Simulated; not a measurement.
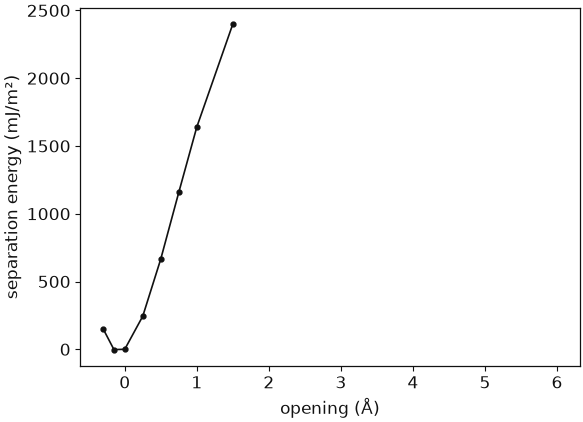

The figure shows the separation energy against opening for InGaP₂, space group R3m (No. 160).

Structure:
```
CELL_PARAMETERS angstrom
2.02737 -3.51151 0.00000
2.02737 -1.17050 -6.63434
10.13686 3.51151 0.00000
ATOMIC_POSITIONS crystal
In 0.66700 0.49926 0.06345
In 0.00033 0.49926 0.39678
In 0.33366 0.49926 0.73012
Ga 0.00029 0.99934 0.89677
Ga 0.33363 0.99934 0.23011
Ga 0.66696 0.99934 0.56344
P 0.15943 0.64128 0.93656
P 0.49277 0.64128 0.26989
P 0.82610 0.64128 0.60322
P 0.83994 0.11013 0.10669
P 0.17328 0.11013 0.44002
P 0.50661 0.11013 0.77335
```

Method: rigid opening of a crystal across a plane by lengthening cell vector c along the normal, one cut a cell, unrelaxed, by plane-wave density functional theory with PAW datasets, free energies less that of the undisturbed cell; scalar-relativistic. Level: LDA, no spin polarisation.

- wave cutoff: 420 eV
- k mesh: 9×5×4
- occupations: Gaussian
- smearing width: 0.03 eV
- k shift: (0, 0, 0) (mesh steps)
- start: as given
- height of the cut: 0 (fraction of cell vector c)

The points at opening 2.00 Å, 3.00 Å, 4.50 Å and 6.00 Å are left out of the plot. What values does the calculation give there?

```
opening (Å)  separation energy (mJ/m²)
       2.00                     2845.9
       3.00                     3184.8
       4.50                     3274.5
       6.00                     3285.3
```

Limits of the calculation: gap closes along the scan on a mesh chosen for the insulator; narrow smearing for a metal; odd k mesh can miss points on the zone edge; reference crystal is not relaxed.

Time and hardware: 12 of the runs behind this (LDA single point; inputs of 12 atoms) took 39 to 91 s of wall time each (median 53 s), on 2 threads of Intel Xeon 6975P-C (Granite Rapids). Launch command: `dft run input.yaml --threads 2 --pin off --max-ram 5120MiB --backend cpu --events-out ev --progress --plain --runs-dir out`. The hosts were shared, so the times are rough. The program was a development build.
